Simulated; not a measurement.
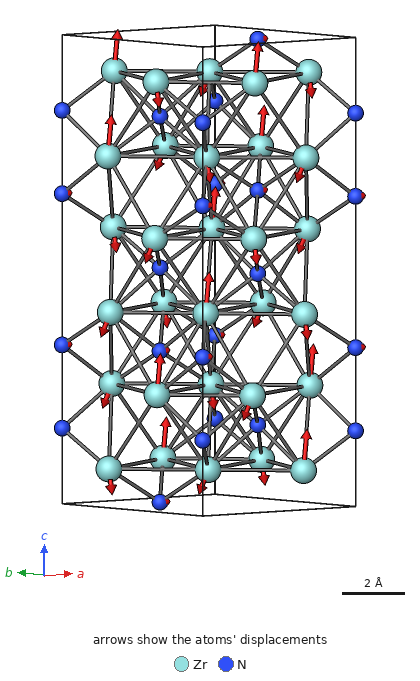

One vibrational mode of a crystal of Zr₃N₂ at the zone centre. The red arrows give the relative displacements of the atoms. A ball-and-stick model of the conventional cell (3 times the calculation's cell), seen from a free direction. Lengths and directions refer to the drawn axes.

All numbers below come from DFT LDA, scalar-relativistic, plane waves, PAW. Set-up: plane-wave cutoff 420 eV; k-point mesh 12 × 12 × 12; occupations fermi dirac; smearing width 0.15 eV; no spin polarisation.

The frequencies depend somewhat on the k-mesh and the smearing.

### Describe the mode and give its frequency.

This is the E_u mode (doubly degenerate; one member of the set is drawn) at 197 cm⁻¹, optical level 3 of 18, counted from below, infrared-active by symmetry. The kinetic energy is shared as Zr 99 %, N 1 %. In this calculation the crystal has no gap, so free carriers would screen its infrared response.

The LDA phonon run behind this took 44 min on 4 threads of virtual AMD Turin (Zen 5), with a peak memory of 6.9 GiB. The command was `dft run input.yaml --threads 4 --pin off --max-ram 12288MiB --backend cpu --events-out ev --progress --plain --runs-dir out`. The host was shared with other jobs. The program was a development build.
